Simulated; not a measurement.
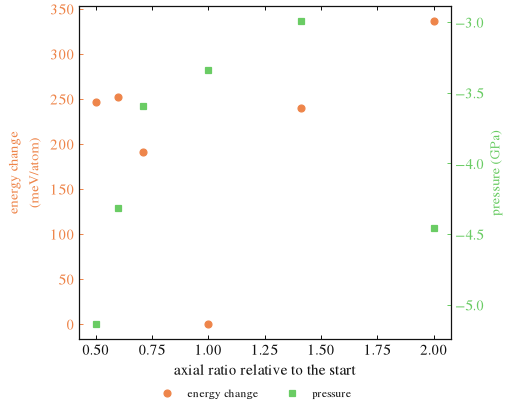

The plot gives the computed energy change and pressure against relative axial ratio for InAs, space group Fm-3m (No. 225).

Cell as given: a = 4.069 Å, b = 4.069 Å, c = 4.069 Å, α = 60.00°, β = 60.00°, γ = 60.00°; 2 atoms.

How it was computed, with an electronic-structure code: deformation of a crystal at fixed volume, lengths along the axis scaled against those across it, fractional coordinates fixed, by plane-wave density functional theory with PAW datasets, free energies less that of the undisturbed cell, pressure positive in compression; scalar-relativistic. Level: PBEsol, no spin polarisation.

- wave cutoff: 420 eV
- k mesh: 16×16×16
- occupations: Gaussian
- smearing width: 0.15 eV
- k shift: (0, 0, 0) (mesh steps)
- start: as given
- path: trigonal
- axis direction: (0.5774, 0.5774, 0.5774) (Cartesian unit vector)

Give the values behind the plot as a table.

| axial ratio relative to the start | energy change (meV/atom) | pressure (GPa) |
| --- | --- | --- |
| 0.50 | 247 | −5.136 |
| 0.60 | 252 | −4.312 |
| 0.71 | 191 | −3.591 |
| 1.00 | 0 | −3.338 |
| 1.41 | 240 | −2.996 |
| 2.00 | 336 | −4.455 |

Caveats: reference crystal is not relaxed.

Time and hardware: 6 of the runs behind this (PBEsol single point; inputs of 2 atoms) took 12 to 37 s of wall time each (median 32 s), on one thread (processor not recorded). The program was a development build.
